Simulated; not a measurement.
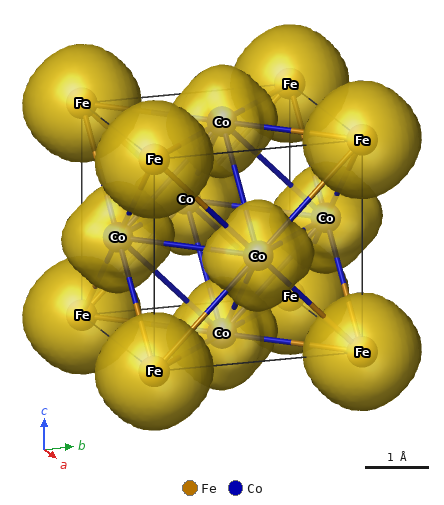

Figure 1: FeCo₃. Isosurfaces of the spin density (up minus down) at +0.1 (yellow) and −0.1 e/Å³ (cyan), seen slightly off an axis. Sticks mark near contacts.

Space group Pm-3m; a cell that goes back to a database of computed crystals (as listed there, or changed since), not necessarily the ambient phase; spin-polarised.

Theory: DFT r2SCAN, scalar-relativistic, plane waves, PAW.

In a PAW calculation such maps are meaningful between the atoms, not at the nuclei.

Which atoms carry the moments, and with what signs?

The largest spin moments sit on Fe: +2.9 μB; Co: +1.9 μB (×3) in one cell of 4 atoms: parallel moments (a ferromagnetic arrangement) in this solution. The cell of the calculation (4 atoms) carries 8.2 μB of net spin moment. Only one sign reaches the isovalue.

Time and hardware: the r2SCAN cell relaxation behind this (4 atoms in its input) took 4 min of wall time on one thread of virtual AMD Turin (Zen 5), with a peak memory of 0.74 GiB. The host was shared, so the time is rough. The program was a development build.
